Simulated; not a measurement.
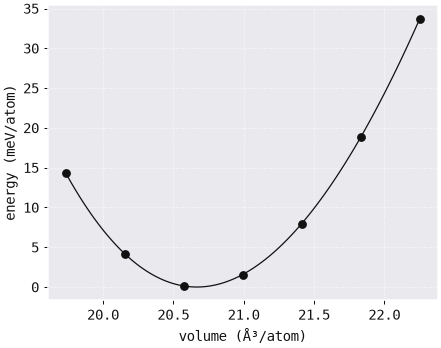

The picture above shows the energy against volume for HfS₃, space group P2_1/m (No. 11).

Starting cell:
```yaml
crystal:
  lattice:
    - [5.13401, 0.00000, 0.00000]
    - [0.00000, 3.59888, 0.00000]
    - [-1.20588, 0.00000, 9.08945]
  atoms:
    - { symbol: Hf, position: [0.71442, 0.25000, 0.34864] }
    - { symbol: Hf, position: [0.28558, 0.75000, 0.65136] }
    - { symbol: S, position: [0.47284, 0.75000, 0.17805] }
    - { symbol: S, position: [0.52716, 0.25000, 0.82195] }
    - { symbol: S, position: [0.76230, 0.75000, 0.55190] }
    - { symbol: S, position: [0.23770, 0.25000, 0.44810] }
    - { symbol: S, position: [0.12427, 0.25000, 0.82182] }
    - { symbol: S, position: [0.87573, 0.75000, 0.17818] }
```

How it was computed, with an electronic-structure code: plane-wave DFT, no spin polarisation; energies at scaled volumes of the given cell, shape and fractions fixed, counted from the fit's minimum, third-order Birch-Murnaghan fit. Level: PBEsol.

- k mesh: 5×7×3
- occupations: Fermi–Dirac
- smearing width: 0.05 eV
- potentials: built-in PAW
- wave cutoff: 420 eV
- density cutoff: 1680 eV

This calculation gives: equilibrium volume 20.67 Å³/atom and bulk modulus 101 GPa.

Now the level changes from PBEsol to LDA. What happens?

The equilibrium volume falls from 20.67 to 20.16 Å³/atom (−2.5 %) and the bulk modulus rises from 101 to 107 GPa (+5.9 %).

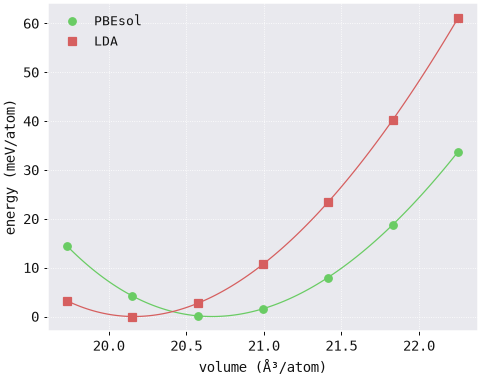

The two results together.

For both, limits of the calculation: the atomic fractions, and in a volume scan the shape, are frozen while scaling, which makes layered, chain and framework solids too stiff.

V0 and the bulk modulus come from third-order Birch–Murnaghan fits.

Wall-clock times with 8 atoms in the input: PBEsol single point (7 runs), 2.6 to 4 s each; LDA single point (7 runs), 4.9 to 7.8 s each; PBEsol equation of state, 21 s; LDA equation of state, 40 s. They ran on 4 threads of Arm Neoverse V1 or Intel Xeon 6975P-C (Granite Rapids). Each time covers all that its run computed. The hosts were shared with other jobs. The program was a development build.
